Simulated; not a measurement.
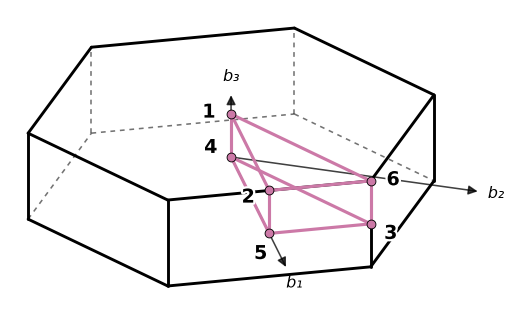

The first Brillouin zone of a primitive hexagonal lattice (hP; extended symbol hP2) is drawn with its special points numbered. Crystal: Rh, the geometry relaxed with DFT r2SCAN, scalar-relativistic, plane waves, PAW. All values are computed from the atomic coordinates in the standard setting (tolerance 0.002 Å).

a = 2.689 Å, b = 2.689 Å, c = 8.777 Å, α = 90.00°, β = 90.00°, γ = 120.00°.

Labels and path follow the convention of Hinuma et al. (2017), as computed by seekpath; the arrows show the directions of the reciprocal primitive vectors b₁, b₂, b₃, in which coordinates are given.

**Which special point is each number?**

```json
{"no.": "1", "label": "A", "coordinates": "(0, 0, 1/2)"}
{"no.": "2", "label": "L", "coordinates": "(1/2, 0, 1/2)"}
{"no.": "3", "label": "K", "coordinates": "(1/3, 1/3, 0)"}
{"no.": "4", "label": "Γ", "coordinates": "(0, 0, 0)"}
{"no.": "5", "label": "M", "coordinates": "(1/2, 0, 0)"}
{"no.": "6", "label": "H", "coordinates": "(1/3, 1/3, 1/2)"}
```

Run time: a run of the r2SCAN cell relaxation behind this (4 atoms in its input) took 73 s on one thread of Intel Xeon 6975P-C (Granite Rapids). The command was `dft run input.yaml --threads 1 --pin off --max-ram 2560MiB --backend cpu --events-out ev --progress --plain --runs-dir out`. The host was shared, and the program was a development build.
